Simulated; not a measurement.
Geometry relaxation, with input and output: Sb₂Ru (part 1 of 2)

System: Sb₂Ru (6 atoms in the cell).
Method: DFT r2SCAN, scalar-relativistic, plane waves, PAW, no spin polarisation.

The structure derives from an entry of the Crystallography Open Database. Figures and captions count atoms from 1; the log counts them from 0 in places.

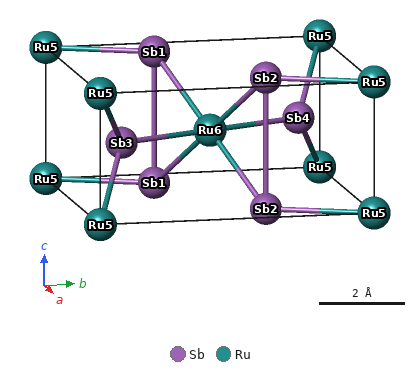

Figure 1. The structure as given in the input (ball-and-stick view of the cell of the calculation, seen slightly off an axis; atoms are numbered from 1 in the order of the input).

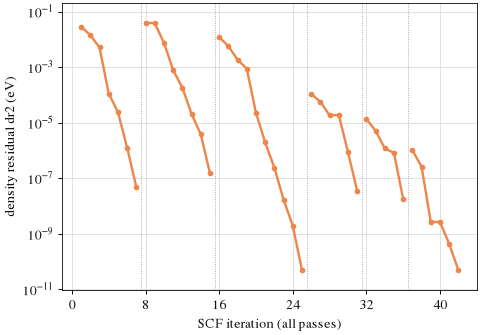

Figure 2. Convergence of the self-consistent field: density residual dr2 against the SCF iteration. The dotted lines part the SCF passes of the relaxation: geometry steps, rejected trials and re-solves on a re-selected basis. The 6 passes take 5 to 10 iterations each, 42 in all.

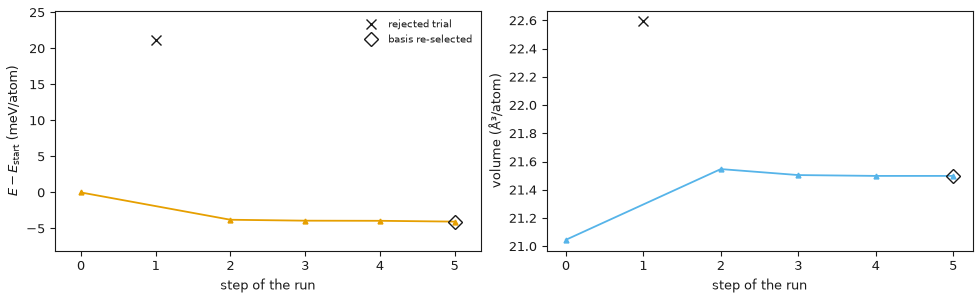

Figure 3. Progress of the relaxation, step by step (the first geometry is step 0 here and step 1 in the log).

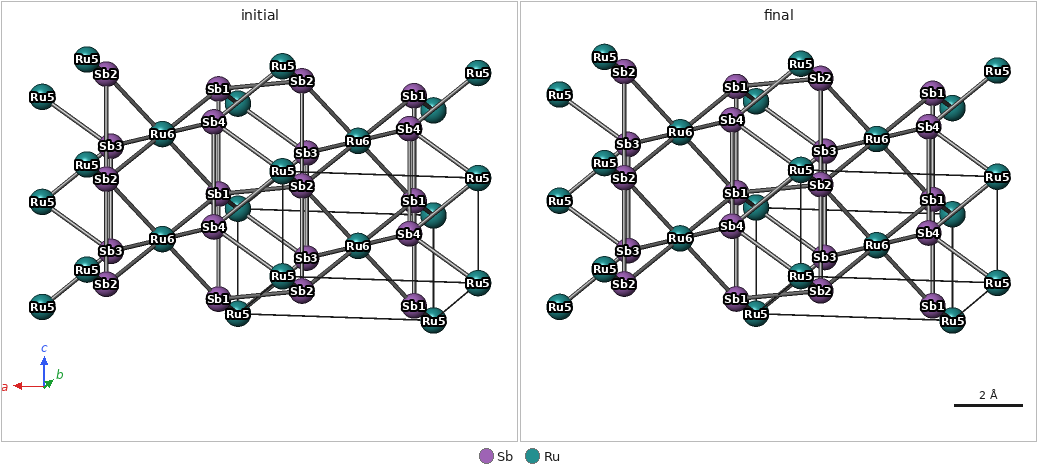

Figure 4. Before (left) and after (right) the relaxation, at one scale (ball-and-stick view of the cell of the calculation, repeated 2 × 1 × 2, seen at an oblique angle). The largest moves relative to the cell, 0.008 Å, are those of Sb1, Sb2, Sb3 and Sb4. Ru stays in place. The volume changes by +2.2 %, with a 5.951 → 5.978 Å (+0.5 %), b 6.674 → 6.714 Å (+0.6 %), c 3.179 → 3.214 Å (+1.1 %). Distances before and after: Sb1–Sb1 3.179 → 3.214 Å, Sb1–Sb2 2.863 → 2.891 Å, Sb1–Ru5 2.628 → 2.644 Å, Sb1–Ru6 2.648 → 2.661 Å. The space group stays Pnnm (No. 58). Over 4 geometry steps the energy falls by 3.9 meV per atom. Largest force component: 0.048 eV/Å at the start, 0.0019 eV/Å at the end. The pressure goes from 2.74 to 0.03 GPa. The line search rejected the trial step at point 1 (counted from 0) and went back. A last SCF at the same geometry on a re-selected plane-wave basis shifts the energy by −0.1 meV per atom. (Atoms are counted from 1 in the order of the input.)

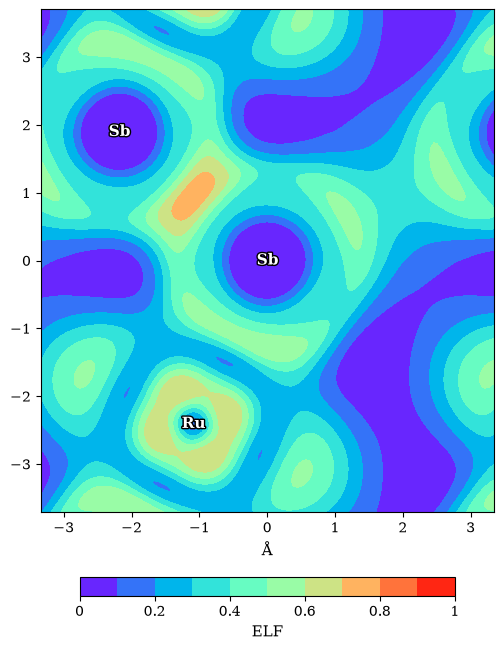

Figure 5. ELF on the (001) plane of the conventional cell. Sb–Ru (2.64 Å): the ELF is about 0.45 at the midpoint. The strong features right at Ru lie inside the PAW spheres (semicore, d or f shells) and say nothing about bonding. The fields are those of the smooth PAW valence density.

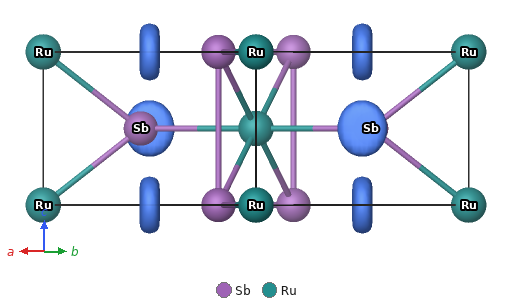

Figure 6. Isosurface of the electron localisation function at 0.65 (blue), seen along [110]. Core shells and regions of very low density are left out. Sticks mark near contacts. The outline is the cell set on symmetry axes. Profiles from the grid: Sb–Ru (2.64 Å): the ELF is about 0.45 at the midpoint. Sb–Sb (2.89 Å): the ELF peaks at about 0.75 between the atoms, which marks localised, shared-pair bonding.

The input and output of the run follow.

### Input file
```yaml
crystal:
  lattice:
    - [5.9514, 0.0, 0.0]
    - [0.0, 6.6743, 0.0]
    - [0.0, 0.0, 3.179]
  atoms:
    - { symbol: Sb, position: [0.1812, 0.359, 0.0] }
    - { symbol: Sb, position: [0.8188, 0.641, 0.0] }
    - { symbol: Sb, position: [0.6812, 0.141, 0.5] }
    - { symbol: Sb, position: [0.3188, 0.859, 0.5] }
    - { symbol: Ru, position: [0.0, 0.0, 0.0] }
    - { symbol: Ru, position: [0.5, 0.5, 0.5] }
basis:
  ecutwfc: 500
kpoints:
  mp_grid: { grid: [6, 6, 12] }
hamiltonian:
  xc: r2scan
scf:
  occupations: { method: gaussian, width: 0.01 }
output:
  forces: true
  stress: true
  eigenvalues: true
  write_density: true
  write_potential: true
  elf: true
  volumetric_format: npy
relax:
  adjacent_minimum: "off"
  f_tol: 0.005
  max_steps: 80
  cell: { stress_tol: 0.05 }
```

Launched with:
```bash
dft run input.yaml --threads 2 --pin off --max-ram 5120MiB --backend cpu --events-out ev --progress --plain --runs-dir out
```

### Output
```
Engine: dft, aarch64-unknown-linux-gnu
Pseudopotentials: kind: paw
Pseudopotential: Sb, paw, valence charge 15, recommended cutoff 500 eV (meta_gga), Sb.paw
Pseudopotential: Ru, paw, valence charge 16, recommended cutoff 500 eV (meta_gga), Ru.paw
Functional definition: r2SCAN
  parameter k0 = 0.174
  parameter k1 = 0.065
  parameter a1 = 4.9479
  exchange = r2scan_x(k0 = k0, k1 = k1, a1 = a1)
  correlation = r2scan_c
Crystal: 6 atoms, lattice volume = 126.274 Å³
Basis set: ecut = 500 eV, 3203 PW (Γ), exchange–correlation on 180×200×96 points (64 copies of the dense FFT grid, shifted against one another)
Bands: 56, of which v1, the nominal top of the filled ones, is band 46 counted from 1 (45 counted from 0)
Symmetry: 8 space group operations
Space group: Pnnm (ITA 58), of the structure as read, at distance tolerance 5.0e-5 Å
k-points: 112 of 432
Non-local potential: Sb, projectors of the file, l = 0: 2, l = 1: 2, l = 2: 2, l = 3: 2
Non-local potential: Ru, projectors of the file, l = 0: 3, l = 1: 2, l = 2: 2, l = 3: 1
PAW form: soft (Blöchl's): semilocal exchange-correlation on the pseudo side does not see the compensation charge
PAW frozen core: Sb, regenerated for the run's functional (the file was generated under x = pbe(κ = 0.804, μ = 0.2195149727645171), c = pbe(β = 0.06672455060314922))
PAW frozen core: Ru, regenerated for the run's functional (the file was generated under x = pbe(κ = 0.804, μ = 0.2195149727645171), c = pbe(β = 0.06672455060314922))
PAW one-centre angular grid: Sb, 590 points (default); XC on 160 Gauss nodes
PAW one-centre angular grid: Ru, 590 points (default); XC on 160 Gauss nodes
Initial density: superposition of atomic densities (neutral atoms: chi_scale 0, normalization atom), corrected by the library's trained network
Initial wavefunctions: pseudopotential atomic-orbital guess
Functional: x = r2scan, c = r2scan; τ floored in thin density (d = 2e-4 eV/Å³)
SCF iter   1: F=—  HF=-37779.525083 eV  |F-HF|=—  |Δ(HF+E_count)|=         —  Δρ=7.56e-3  dr2=2.91e-2  dr2_τ=5.33e-2  ethr=1.77e-3  ⟨swp⟩=6.5  Hψ=23885  notcnv=0  defer=4
preconditioner: auto → Resta (q_TF=auto, 2.588 Å⁻¹)  ε∞=6.9  [insulator: Δε(μ)=0.180 eV  Ē_g=8.175 eV  σ=0.010 eV  W_gap=1.00  n_scr=38 (ndim 8)  ℏωp=19.8 eV  f_vac=0.000  D(μ)=0.00/eV (n_scr^D=0)  ε∞_Penn≈6.9]
SCF iter   2: F=—  HF=-37779.598578 eV  |F-HF|=—  |Δ(HF+E_count)|=   7.35e-2  Δρ=4.28e-3  dr2=1.42e-2  dr2_τ=5.06e-4  ethr=3.16e-5  ⟨swp⟩=2.4  Hψ=10861  notcnv=0  defer=298
SCF iter   3: F=—  HF=-37779.600197 eV  |F-HF|=—  |Δ(HF+E_count)|=   1.62e-3  Δρ=2.18e-3  dr2=5.15e-3  dr2_τ=5.98e-4  ethr=1.54e-5  ⟨swp⟩=2.0  Hψ=8061  notcnv=0  defer=298
SCF iter   4: F=—  HF=-37779.600386 eV  |F-HF|=—  |Δ(HF+E_count)|=   1.89e-4  Δρ=3.40e-4  dr2=1.13e-4  dr2_τ=9.36e-6  ethr=5.60e-6  ⟨swp⟩=2.1  Hψ=10941  notcnv=0  defer=298
SCF iter   5: F=—  HF=-37779.600455 eV  |F-HF|=—  |Δ(HF+E_count)|=   6.91e-5  Δρ=1.11e-4  dr2=2.42e-5  dr2_τ=9.40e-7  ethr=1.23e-7  ⟨swp⟩=2.0  Hψ=9509  notcnv=0  defer=298
SCF iter   6: F=—  HF=-37779.600461 eV  |F-HF|=—  |Δ(HF+E_count)|=   5.62e-6  Δρ=2.62e-5  dr2=1.28e-6  dr2_τ=4.89e-8  ethr=2.63e-8  ⟨swp⟩=2.0  Hψ=7974  notcnv=0  defer=298
SCF iter   7: F=-37779.600461 eV  HF=-37779.600461 eV  |F-HF|=1.74e-8  |Δ(HF+E_count)|=   2.73e-7  Δρ=6.84e-6  dr2=4.85e-8  dr2_τ=1.69e-9  ethr=1.09e-10  ⟨swp⟩=12.6  Hψ=46697  notcnv=0
SCF 1 converged in 7 iterations: F = -37779.600461 eV  dr2 = 4.85e-8
  greatest PAW one-centre occupation: 0.998 electrons in one spin orbital (limit 2), on the Ru atom at site 4 (counted from 0), in its partial waves of l = 1
relax step   1: F+E_penalty+E_count = -37779.60046128 eV  Δ(F+E_penalty+E_count) = +0.000e0 eV  max|allowed force component| = 4.820e-2 eV/Å  Δτ_max = 0.0000 Å  P = +2.740 GPa  Ω = 126.274 Å³  (7 SCF iters, dr2 threshold 1.00e-7 eV, accepted)
Crystal: 6 atoms, lattice volume = 135.554 Å³
Basis set: ecut = 500 eV, 3435 PW (Γ), exchange–correlation on 180×200×96 points (64 copies of the dense FFT grid, shifted against one another)
Initial density: handed on by an earlier stage of this run
Initial wavefunctions: those handed on with the density
iter 1 solved again at ethr=4.28e-5 eV; its pass at ethr=3.10e-3 eV (dr2=3.93e-2 eV) is discarded
SCF iter   1: F=—  HF=-37778.762352 eV  |F-HF|=—  |Δ(HF+E_count)|=         —  Δρ=6.09e-3  dr2=3.95e-2  dr2_τ=4.94e-1  ethr=4.28e-5  ⟨swp⟩=2.9  Hψ=39017  notcnv=0
preconditioner: auto → Resta (q_TF=auto, 2.558 Å⁻¹)  ε∞=7.2  [insulator: Δε(μ)=0.123 eV  Ē_g=7.662 eV  σ=0.010 eV  W_gap=1.00  n_scr=38 (ndim 8)  ℏωp=19.1 eV  f_vac=0.000  D(μ)=0.00/eV (n_scr^D=0)  ε∞_Penn≈7.2]
SCF iter   2: F=—  HF=-37779.474386 eV  |F-HF|=—  |Δ(HF+E_count)|=   7.12e-1  Δρ=4.37e-3  dr2=3.85e-2  dr2_τ=3.21e-3  ethr=4.28e-5  ⟨swp⟩=4.0  Hψ=14212  notcnv=0
SCF iter   3: F=—  HF=-37779.471766 eV  |F-HF|=—  |Δ(HF+E_count)|=   2.62e-3  Δρ=2.56e-3  dr2=7.65e-3  dr2_τ=2.21e-4  ethr=4.18e-5  ⟨swp⟩=2.0  Hψ=7507  notcnv=0  defer=1
SCF iter   4: F=—  HF=-37779.473081 eV  |F-HF|=—  |Δ(HF+E_count)|=   1.31e-3  Δρ=7.33e-4  dr2=7.87e-4  dr2_τ=6.09e-5  ethr=8.32e-6  ⟨swp⟩=2.8  Hψ=9427  notcnv=0  defer=3
SCF iter   5: F=—  HF=-37779.473218 eV  |F-HF|=—  |Δ(HF+E_count)|=   1.37e-4  Δρ=3.72e-4  dr2=1.84e-4  dr2_τ=7.98e-6  ethr=8.55e-7  ⟨swp⟩=2.0  Hψ=9407  notcnv=0  defer=5
SCF iter   6: F=—  HF=-37779.473236 eV  |F-HF|=—  |Δ(HF+E_count)|=   1.80e-5  Δρ=1.26e-4  dr2=2.11e-5  dr2_τ=7.85e-7  ethr=2.00e-7  ⟨swp⟩=1.9  Hψ=10158  notcnv=0  defer=5
SCF iter   7: F=—  HF=-37779.473238 eV  |F-HF|=—  |Δ(HF+E_count)|=   1.67e-6  Δρ=4.80e-5  dr2=3.89e-6  dr2_τ=1.80e-7  ethr=2.30e-8  ⟨swp⟩=2.0  Hψ=9792  notcnv=0  defer=5
SCF iter   8: F=-37779.473238 eV  HF=-37779.473238 eV  |F-HF|=4.40e-8  |Δ(HF+E_count)|=   1.08e-7  Δρ=9.77e-6  dr2=1.53e-7  dr2_τ=4.17e-9  ethr=6.52e-10  ⟨swp⟩=7.4  Hψ=42657  notcnv=0
SCF 2 converged in 8 iterations: F = -37779.473238 eV  dr2 = 1.53e-7
  greatest PAW one-centre occupation: 0.997 electrons in one spin orbital (limit 2), on the Ru atom at site 5 (counted from 0), in its partial waves of l = 1
relax step   2: F+E_penalty+E_count = -37779.47323796 eV  Δ(F+E_penalty+E_count) = +1.272e-1 eV  max|allowed force component| = 3.188e-1 eV/Å  Δτ_max = 0.0514 Å  P = -4.869 GPa  Ω = 135.554 Å³  energy of the carried Pulay correction = -2.094e-3 eV  (8 SCF iters, dr2 threshold 6.00e-7 eV, rejected (line search))
Crystal: 6 atoms, lattice volume = 129.281 Å³
Basis set: ecut = 500 eV, 3283 PW (Γ), exchange–correlation on 180×200×96 points (64 copies of the dense FFT grid, shifted against one another)
iter 1 solved again at ethr=1.21e-5 eV; its pass at ethr=3.10e-3 eV (dr2=1.12e-2 eV) is discarded
SCF iter   1: F=—  HF=-37779.364274 eV  |F-HF|=—  |Δ(HF+E_count)|=         —  Δρ=3.78e-3  dr2=1.20e-2  dr2_τ=2.41e-1  ethr=1.21e-5  ⟨swp⟩=3.7  Hψ=33370  notcnv=0
preconditioner: auto → Resta (q_TF=auto, 2.578 Å⁻¹)  ε∞=7.0  [insulator: Δε(μ)=0.108 eV  Ē_g=8.026 eV  σ=0.010 eV  W_gap=1.00  n_scr=38 (ndim 8)  ℏωp=19.6 eV  f_vac=0.000  D(μ)=0.00/eV (n_scr^D=0)  ε∞_Penn≈7.0]
SCF iter   2: F=—  HF=-37779.621838 eV  |F-HF|=—  |Δ(HF+E_count)|=   2.58e-1  Δρ=2.44e-3  dr2=5.80e-3  dr2_τ=2.58e-4  ethr=1.21e-5  ⟨swp⟩=3.9  Hψ=14099  notcnv=0
SCF iter   3: F=—  HF=-37779.622841 eV  |F-HF|=—  |Δ(HF+E_count)|=   1.00e-3  Δρ=1.32e-3  dr2=1.84e-3  dr2_τ=8.12e-5  ethr=6.31e-6  ⟨swp⟩=2.1  Hψ=7646  notcnv=0
SCF iter   4: F=—  HF=-37779.623276 eV  |F-HF|=—  |Δ(HF+E_count)|=   4.35e-4  Δρ=6.13e-4  dr2=8.93e-4  dr2_τ=1.18e-4  ethr=2.00e-6  ⟨swp⟩=2.0  Hψ=12257  notcnv=0
SCF iter   5: F=—  HF=-37779.623164 eV  |F-HF|=—  |Δ(HF+E_count)|=   1.12e-4  Δρ=1.65e-4  dr2=2.32e-5  dr2_τ=7.00e-7  ethr=9.71e-7  ⟨swp⟩=2.0  Hψ=7173  notcnv=0
SCF iter   6: F=—  HF=-37779.623174 eV  |F-HF|=—  |Δ(HF+E_count)|=   9.97e-6  Δρ=3.82e-5  dr2=1.97e-6  dr2_τ=1.09e-7  ethr=2.52e-8  ⟨swp⟩=2.0  Hψ=11264  notcnv=0
SCF iter   7: F=—  HF=-37779.623177 eV  |F-HF|=—  |Δ(HF+E_count)|=   2.61e-6  Δρ=1.41e-5  dr2=2.42e-7  dr2_τ=1.08e-8  ethr=2.14e-9  ⟨swp⟩=2.0  Hψ=10451  notcnv=0
SCF iter   8: F=—  HF=-37779.623177 eV  |F-HF|=—  |Δ(HF+E_count)|=   6.58e-8  Δρ=3.87e-6  dr2=1.72e-8  dr2_τ=5.87e-10  ethr=2.63e-10  ⟨swp⟩=2.1  Hψ=8464  notcnv=0
SCF iter   9: F=—  HF=-37779.623177 eV  |F-HF|=—  |Δ(HF+E_count)|=   7.00e-9  Δρ=1.14e-6  dr2=1.98e-9  dr2_τ=8.51e-11  ethr=1.87e-11  ⟨swp⟩=2.0  Hψ=8356  notcnv=0
SCF iter  10: F=-37779.623177 eV  HF=-37779.623177 eV  |F-HF|=0.00e0  |Δ(HF+E_count)|=  5.82e-11  Δρ=2.12e-7  dr2=5.06e-11  dr2_τ=6.05e-12  ethr=1.00e-12  ⟨swp⟩=5.2  Hψ=34379  notcnv=0
SCF 3 converged in 10 iterations: F = -37779.623177 eV  dr2 = 5.06e-11
  greatest PAW one-centre occupation: 0.998 electrons in one spin orbital (limit 2), on the Ru atom at site 5 (counted from 0), in its partial waves of l = 1
relax step   3: F+E_penalty+E_count = -37779.62317663 eV  Δ(F+E_penalty+E_count) = -2.272e-2 eV  max|allowed force component| = 4.430e-2 eV/Å  Δτ_max = 0.0114 Å  P = -0.208 GPa  Ω = 129.281 Å³  energy of the carried Pulay correction = -6.948e-4 eV  (10 SCF iters, accepted)
Crystal: 6 atoms, lattice volume = 129.026 Å³
Basis set: ecut = 500 eV, 3259 PW (Γ), exchange–correlation on 180×200×96 points (64 copies of the dense FFT grid, shifted against one another)
iter 1 solved again at ethr=1.08e-7 eV; its pass at ethr=3.10e-3 eV (dr2=9.94e-5 eV) is discarded
```

A run of the r2SCAN cell relaxation behind this (6 atoms in its input) needed 5.7 min (wall time) on 2 threads of Arm Neoverse V2, with a peak memory of 1.1 GiB. The host was shared, so the time is rough. The program was a development build.
